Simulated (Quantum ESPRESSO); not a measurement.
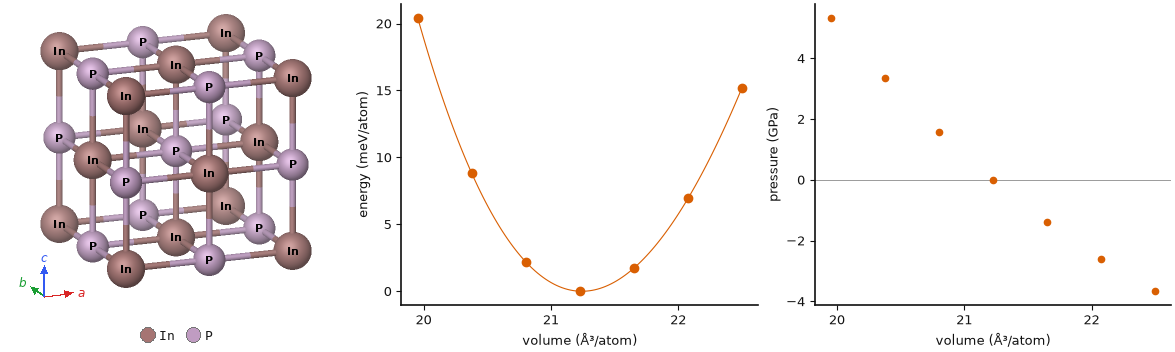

Computed with Quantum ESPRESSO 7.5: plane-wave DFT, no spin polarisation; energies at scaled volumes of the given cell, shape and fractions fixed, counted from the fit's minimum, third-order Birch-Murnaghan fit. Level: PBE.

k mesh 8×8×8; occupations Fermi–Dirac; smearing width 0.05 eV; potentials SSSP 1.3 efficiency PBE; wave cutoff 748.3 eV; density cutoff 5987 eV.

Cell as given: a = 3.916 Å, b = 3.916 Å, c = 3.916 Å, α = 60.00°, β = 60.00°, γ = 60.00°; 2 atoms.

Figure. Energy and pressure against volume for InP, space group Fm-3m (No. 225). The conventional cell is drawn beside the plot.

A third-order Birch–Murnaghan fit gives V0 = 21.24 Å³/atom, B0 = 73.6 GPa and B′ = 5.1. The energy is 20.44 meV/atom at volume 19.95 Å³/atom and 15.18 meV/atom at 22.50 Å³/atom; the lowest computed point is at volume 21.23 Å³/atom (−0.01 meV/atom), and no other minimum shows. The pressure falls from 5.34 GPa at volume 19.95 Å³/atom to −3.67 GPa at 22.50 Å³/atom, and changes sign near 21.23 Å³/atom.

Time and hardware: a run of the PBE equation of state behind this (2 atoms in its input) needed 4.8 min of wall time on one thread of Intel Xeon Platinum 8259CL (Skylake/Cascade Lake). Command: `OMP_NUM_THREADS=1 pw.x -in pw.in > pw.out`. The host was shared with other jobs.
